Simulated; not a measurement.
Al18P19: single-point calculation (part 1 of 2)

System: Al18P19 (defect cell, 37 atoms in the cell).
Method: DFT, PBE, plane waves, PAW, spin-polarised.

The structure derives from a Materials Project entry. Some settings of this run were made unusual or wrong on purpose. Figures and captions count atoms from 1; the log counts them from 0 in places.

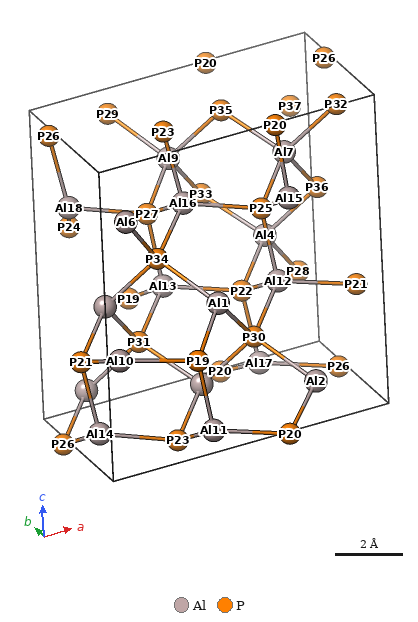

Figure 1. The structure as given in the input (ball-and-stick view of the cell of the calculation, seen slightly off an axis; atoms are numbered from 1 in the order of the input). An atom can appear more than once, as a periodic image. Near neighbours in the periodic cell (some may lie outside the picture): Al has 4 P at 2.30 to 2.40 Å; Al has 5 P at 2.35 to 2.49 Å; P has 4 Al at 2.30 to 2.40 Å; P has 3 Al at 2.31 to 2.49 Å and 1 P at 2.18 Å.

The input:
```yaml
crystal:
  lattice:
    - [-5.8314336387, 3.366779781, -6.38084243]
    - [5.8314336386, 3.3667797811, -6.38084243]
    - [1.0e-10, -6.7335595621, -6.38084243]
  atoms:
    - { symbol: Al, position: [0.4325589174, 0.1119776714, 0.4455220102] }
    - { symbol: Al, position: [0.7697252216, 0.111930127, 0.1082682634] }
    - { symbol: Al, position: [0.1063311094, 0.4443535328, 0.4496275282] }
    - { symbol: Al, position: [0.7703471652, 0.7780146321, 0.4461285361] }
    - { symbol: Al, position: [0.439008807, 0.4432606951, 0.1148214846] }
    - { symbol: Al, position: [0.1141593746, 0.1076595263, 0.7897072998] }
    - { symbol: Al, position: [0.7739436036, 0.444132703, 0.7822533815] }
    - { symbol: Al, position: [0.1040749265, 0.7753804227, 0.112246937] }
    - { symbol: Al, position: [0.4366246325, 0.7752263836, 0.7799526723] }
    - { symbol: Al, position: [0.0571422562, 0.0551912971, 0.3653504167] }
    - { symbol: Al, position: [0.3816006728, 0.0557907093, 0.0576523727] }
    - { symbol: Al, position: [0.7153904557, 0.3859645656, 0.3912841059] }
    - { symbol: Al, position: [0.382789283, 0.7201938757, 0.3911383698] }
    - { symbol: Al, position: [0.0504531262, 0.3833088766, 0.0645064968] }
    - { symbol: Al, position: [0.6895036049, 0.0550327865, 0.7332557258], spin: 0.143 }
    - { symbol: Al, position: [0.3887231505, 0.3831798017, 0.7263297032] }
    - { symbol: Al, position: [0.7152601686, 0.7200760702, 0.058795522], spin: 0.143 }
    - { symbol: Al, position: [0.0548878988, 0.7073768976, 0.7305357764], spin: 0.143 }
    - { symbol: P, position: [0.3205939749, 0.9842032775, 0.312933141] }
    - { symbol: P, position: [0.6368491608, 0.984080831, 0.9966914036], spin: 0.143 }
    - { symbol: P, position: [0.9799102789, 0.3173848623, 0.3273948935] }
    - { symbol: P, position: [0.6471220528, 0.649741845, 0.3231058995] }
    - { symbol: P, position: [0.3139352431, 0.3183657226, 0.989769067] }
    - { symbol: P, position: [1.1129269068, 0.957706498, 0.6019835419], spin: 0.143 }
    - { symbol: P, position: [0.6516093471, 0.3172526473, 0.6558057797] }
    - { symbol: P, position: [0.9804258898, 0.6432593582, 0.9950872576], spin: 0.143 }
    - { symbol: P, position: [0.3193861855, 0.6431590396, 0.6563053664] }
    - { symbol: P, position: [0.9203160848, 0.9288867184, 0.2606854884] }
    - { symbol: P, position: [0.26262198, 0.9248297507, 0.938280478] }
    - { symbol: P, position: [0.5910181632, 0.2618808268, 0.2667681295] }
    - { symbol: P, position: [0.2569331467, 0.5960141801, 0.2667533236] }
    - { symbol: P, position: [0.9265945512, 0.2652696804, 0.9344498298] }
    - { symbol: P, position: [0.5849235842, 0.9288842735, 0.5961760177] }
    - { symbol: P, position: [0.258648674, 0.2654307705, 0.6021894249] }
    - { symbol: P, position: [0.5910517628, 0.5958728664, 0.9327823451] }
    - { symbol: P, position: [0.9232828831, 0.5992942707, 0.5991856036] }
    - { symbol: P, position: [0.9259447441, 0.9577841052, 0.7895733309], spin: 0.143 }
  host:
    lattice:
      - [3.8876224258, 0.0, 0.0]
      - [-1.9438112129, 3.366779781, 0.0]
      - [0.0, 0.0, 6.38084243]
    atoms:
      - { symbol: Al, position: [0.3333333333, 0.6666666667, 4.68389e-05] }
      - { symbol: Al, position: [0.6666666667, 0.3333333333, 0.5000468389] }
      - { symbol: P, position: [0.3333333333, 0.6666666667, 0.3749531611] }
      - { symbol: P, position: [0.6666666667, 0.3333333333, 0.8749531611] }
basis:
  ecutwfc: 420
  xc_grid: 2
kpoints:
  mp_grid: { grid: [2, 2, 2], shift: [0.5, 0.5, 0.5] }
hamiltonian:
  xc: pbe
scf:
  occupations: { method: gaussian, width: 0.01 }
  max_iter: 75
output:
  forces: true
  eigenvalues: true
magnetization:
  spin_polarized: true
  initial_magnetization: 1
```

Hardware: 4 threads of Intel Xeon @ 2.50GHz (Skylake/Cascade Lake), 32 GiB of memory available, shared host.

Run as:
```bash
dft run input.yaml --threads 4 --pin off --max-ram 10240MiB --backend cpu --events-out ev --progress --plain --runs-dir out
```

Output:
```
Engine: dft, x86_64-unknown-linux-gnu
Pseudopotentials: kind: paw
Pseudopotential: Al, paw, valence charge 3, recommended cutoff 420 eV (normal), Al.paw
Pseudopotential: P, paw, valence charge 5, recommended cutoff 420 eV (normal), P.paw
Functional definition: PBE
  parameter kappa = 0.804
  parameter beta = 0.06672455060314922
  exchange = pbe_x(kappa = kappa, mu = beta*pi^2/3)
  correlation = pbe_c(beta = beta)
Crystal: 37 atoms, lattice volume = 751.656 Å³
Basis set: ecut = 420 eV, 14733 PW (Γ), exchange–correlation on 128×128×128 points (8 copies of the dense FFT grid, shifted against one another)
Bands: 113, of which v1, the nominal top of the filled ones, is band 75 counted from 1 (74 counted from 0)
Symmetry: 1 space group operations
Space group: P1 (ITA 1), of the structure as read, at distance tolerance 9.1e-5 Å
Magnetic group: BNS 1.1 (UNI 1), of the structure as read, at distance tolerance 9.1e-5 Å
k-points: 4 of 8 (time reversal used)
Non-local potential: Al, projectors of the file, l = 0: 2, l = 1: 2, l = 2: 1
Non-local potential: P, projectors of the file, l = 0: 2, l = 1: 2, l = 2: 2
PAW form: soft (Blöchl's): semilocal exchange-correlation on the pseudo side does not see the compensation charge
PAW one-centre angular grid: Al, 110 points (default); XC on 64 Gauss nodes
PAW one-centre angular grid: P, 110 points (default); XC on 64 Gauss nodes
Initial density: superposition of atomic densities (chi_scale 0.1, normalization cell)
Starting moments: Σ|m| = 1.002 μB on 37 of 37 sites
Initial wavefunctions: pseudopotential atomic-orbital guess
Functional: x = pbe(κ = 0.804, μ = 0.2195149727645171), c = pbe(β = 0.06672455060314922)
SCF iter   1: F=—  HF=-24058.609753 eV  |F-HF|=—  |Δ(HF+E_count)|=         —  Δρ=2.33e-2 (↑2.32e-2 ↓2.33e-2)  dr2=2.27e1  dr2_m=1.41e-2  M=0.500 μB ∫|m|=0.560 μB  β_m=0.30  ethr=3.10e-3  ⟨swp⟩=9.0  Hψ=5044  notcnv=0  defer=143
preconditioner: auto → Resta (q_TF=auto, 2.083 Å⁻¹)  ε∞=4.6  [insulator: Δε(μ)=0.090 eV  Ē_g=8.755 eV  σ=0.010 eV  W_gap=1.00  n_scr=100 (ndim 8)  ℏωp=16.5 eV  f_vac=0.000  D(μ)=0.00/eV (n_scr^D=0)  ε∞_Penn≈4.6]
spin=Collinear: Resta preconditioning applied to the charge; magnetization (m = ρ↑ − ρ↓) channel mixes plain (no charge-response kernel on spin).
SCF iter   2: F=—  HF=-24055.069601 eV  |F-HF|=—  |Δ(HF+E_count)|=    3.54e0  Δρ=1.65e-2 (↑1.64e-2 ↓1.65e-2)  dr2=1.06e1  dr2_m=7.53e-3  M=0.500 μB ∫|m|=0.548 μB  β_m=0.30  ethr=3.10e-3  ⟨swp⟩=3.0  Hψ=1642  notcnv=0  defer=266
SCF iter   3: F=—  HF=-24052.424987 eV  |F-HF|=—  |Δ(HF+E_count)|=    2.64e0  Δρ=4.61e-3 (↑4.60e-3 ↓4.61e-3)  dr2=5.27e-1  dr2_m=3.80e-3  M=0.500 μB ∫|m|=0.539 μB  β_m=0.30  ethr=3.10e-3  ⟨swp⟩=3.5  Hψ=1318  notcnv=0  defer=266
SCF iter   4: F=—  HF=-24052.389954 eV  |F-HF|=—  |Δ(HF+E_count)|=   3.50e-2  Δρ=1.35e-3 (↑1.35e-3 ↓1.35e-3)  dr2=4.88e-2  dr2_m=2.16e-3  M=0.500 μB ∫|m|=0.536 μB  β_m=0.30  ethr=3.54e-4  ⟨swp⟩=2.5  Hψ=1442  notcnv=0  defer=264
SCF iter   5: F=—  HF=-24052.418829 eV  |F-HF|=—  |Δ(HF+E_count)|=   2.89e-2  Δρ=7.79e-4 (↑7.79e-4 ↓7.61e-4)  dr2=1.09e-2  dr2_m=1.28e-3  M=0.500 μB ∫|m|=0.536 μB  β_m=0.30  ethr=3.27e-5  ⟨swp⟩=2.0  Hψ=1272  notcnv=0  defer=264
SCF iter   6: F=—  HF=-24052.433785 eV  |F-HF|=—  |Δ(HF+E_count)|=   1.50e-2  Δρ=4.05e-4 (↑3.90e-4 ↓4.05e-4)  dr2=2.72e-3  dr2_m=7.46e-4  M=0.500 μB ∫|m|=0.536 μB  β_m=0.30  ethr=7.30e-6  ⟨swp⟩=4.0  Hψ=1331  notcnv=0  defer=264
SCF iter   7: F=—  HF=-24052.433586 eV  |F-HF|=—  |Δ(HF+E_count)|=   1.99e-4  Δρ=2.80e-4 (↑2.66e-4 ↓2.80e-4)  dr2=3.70e-4  dr2_m=4.43e-4  M=0.500 μB ∫|m|=0.538 μB  β_m=0.30  ethr=1.82e-6  ⟨swp⟩=2.0  Hψ=1228  notcnv=0  defer=264
Mixer restart at iter 7: flushing history
spin-set hold released at iteration 7 (site moments contracting): the magnetisation degrees of freedom join the quasi-Newton model from the next iteration; the mixer history was flushed
SCF iter   8: F=—  HF=-24052.434121 eV  |F-HF|=—  |Δ(HF+E_count)|=   5.35e-4  Δρ=2.14e-4 (↑2.04e-4 ↓2.14e-4)  dr2=1.91e-4  dr2_m=2.62e-4  M=0.500 μB ∫|m|=0.539 μB  β_m=0.65  ethr=2.49e-7  ⟨swp⟩=2.0  Hψ=1236  notcnv=0  defer=264
SCF iter   9: F=—  HF=-24052.435024 eV  |F-HF|=—  |Δ(HF+E_count)|=   9.03e-4  Δρ=2.91e-5 (↑2.91e-5 ↓2.83e-5)  dr2=9.15e-6  dr2_m=4.58e-6  M=0.500 μB ∫|m|=0.549 μB  β_m=0.82  ethr=1.28e-7  ⟨swp⟩=3.0  Hψ=1732  notcnv=0  defer=264
SCF iter  10: F=—  HF=-24052.435384 eV  |F-HF|=—  |Δ(HF+E_count)|=   3.60e-4  Δρ=8.25e-6 (↑7.39e-6 ↓8.25e-6)  dr2=1.81e-6  dr2_m=1.57e-7  M=0.500 μB ∫|m|=0.550 μB  β_m=0.80  ethr=6.14e-9  ⟨swp⟩=3.0  Hψ=1519  notcnv=0  defer=264
SCF iter  11: F=—  HF=-24052.435385 eV  |F-HF|=—  |Δ(HF+E_count)|=   1.14e-6  Δρ=2.98e-6 (↑2.78e-6 ↓2.98e-6)  dr2=2.06e-7  dr2_m=2.73e-8  M=0.500 μB ∫|m|=0.551 μB  β_m=0.90  ethr=1.21e-9  ⟨swp⟩=2.0  Hψ=1236  notcnv=0  defer=264
SCF iter  12: F=—  HF=-24052.435386 eV  |F-HF|=—  |Δ(HF+E_count)|=   3.90e-7  Δρ=6.56e-7 (↑6.31e-7 ↓6.56e-7)  dr2=1.30e-8  dr2_m=1.67e-9  M=0.500 μB ∫|m|=0.551 μB  β_m=0.95  ethr=6.71e-11  ⟨swp⟩=19.8  Hψ=6969  notcnv=0
SCF iter  13: F=—  HF=-24052.435386 eV  |F-HF|=—  |Δ(HF+E_count)|=   1.31e-8  Δρ=2.50e-7 (↑2.13e-7 ↓2.50e-7)  dr2=3.31e-9  dr2_m=1.72e-10  M=0.500 μB ∫|m|=0.551 μB  β_m=0.94  ethr=8.70e-12  ⟨swp⟩=4.0  Hψ=2151  notcnv=0
SCF iter  14: F=-24052.435386 eV  HF=-24052.435386 eV  |F-HF|=1.02e-10  |Δ(HF+E_count)|=  8.26e-10  Δρ=7.40e-8 (↑7.03e-8 ↓7.40e-8)  dr2=2.93e-10  dr2_m=1.40e-11  M=0.500 μB ∫|m|=0.551 μB  ethr=2.22e-12  ⟨swp⟩=3.0  Hψ=1562  notcnv=0
SCF 1 converged in 14 iterations: F = -24052.435386 eV  dr2 = 2.93e-10
  greatest PAW one-centre occupation: 0.811 electrons in one spin orbital (limit 2), on the P atom at site 36 (counted from 0), in its partial waves of l = 0
```

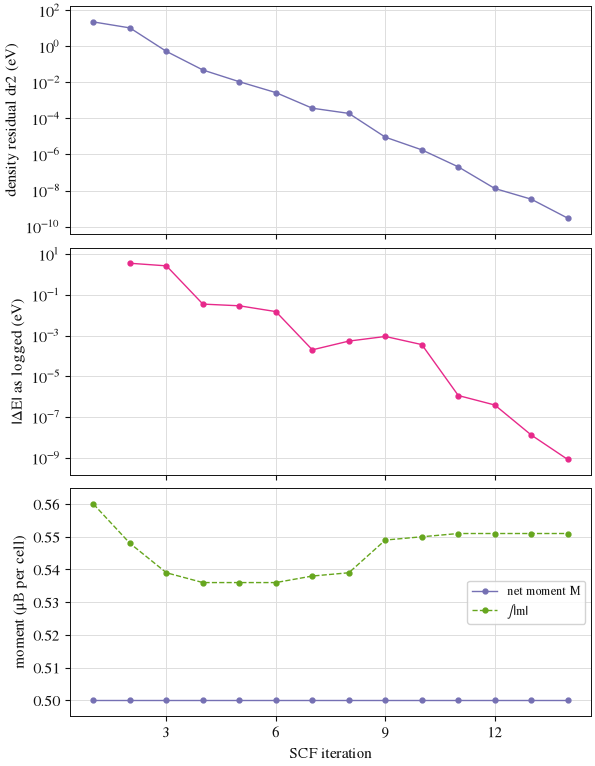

Figure 2. Convergence of the self-consistent field: density residual dr2, size of the energy change and magnetic moment against the SCF iteration. The residual falls at every step. The net moment stays at 0.5 μB per cell.

```
SCF converged after 14 iterations
Magnetization: 0.5000 μB (74.7500 up, 74.2500 down)
Absolute magnetization: 0.5524 μB (∫|ρ↑−ρ↓|, with the PAW one-centre terms)
Spin contamination: 0.0021 ħ² per cell (⟨S²⟩ above its minimum at these occupations)
Per-site moments (μB) at R_I (Å): [(0.0004073465102036273, 0.9813778319410958), (0.0004071621197529452, 0.9813984609874586), (7.442073557434947e-5, 0.978279561264304), (-6.398233225984719e-6, 0.980383176737934), (-5.452568814066649e-5, 0.980531899171177), (0.0010575209876644111, 0.9681960788957894), (7.760825408639902e-5, 0.9781066802875503), (0.00036242619798968124, 0.9771217107123478), (0.00035917672237185234, 0.9770149757457945), (0.0019718171531597052, 0.9542901154416882), (-0.00022536695793272645, 0.9500638661228665), (0.00114976667391916, 0.9811764633814529), (0.00030902550783538875, 0.9839845321737047), (0.0063874691910413535, 0.9690767877821044), (0.001958656285584447, 0.9541853545193437), (0.006243082609908628, 0.9691389890505078), (0.0003202087758247141, 0.9838979657935826), (0.004209282332583669, 0.9787673939910815), (0.0006628794157986302, 0.9501345371030083), (0.0006556619936116903, 0.9500638661228665), (0.0035645909625700205, 0.9734541570431695), (0.000553195487841168, 0.9811764633814529), (0.0006067702152328693, 0.9765927325944481), (0.06193243302304407, 0.9010222594213234), (0.0035684923833969946, 0.9736484512186346), (0.01782494389739172, 0.9690767877821044), (0.017566191352464153, 0.9691389890505078), (0.0006464226003741716, 0.9712830967005014), (0.00035853893139561226, 0.9681960788957894), (0.00034221903047364417, 0.980531899171177), (0.0007983172555949924, 0.9795103220275172), (0.010635413216554531, 0.9781066802875503), (0.0006408239879190533, 0.9713708530160822), (0.010462168145490466, 0.978279561264304), (0.0008009061711766768, 0.9795567647449734), (-0.0006080487300674687, 0.9787673939910815), (0.06275585871204763, 0.9010222594213234)]
Free energy (F): -24052.435386 eV
Harris-Foulkes:  -24052.435386 eV  (|F-HF|=1.02e-10)
Internal energy: -24052.435386 eV  (E = F + TS)
E sigma→0 (E₀):  -24052.435386 eV
Fermi energy:    5.817910 eV
```

The run behind this (37 atoms in its input) needed 45 s on 4 threads of Intel Xeon Platinum 8175M (Skylake/Cascade Lake). The machine was shared with other jobs. The program was a development build.
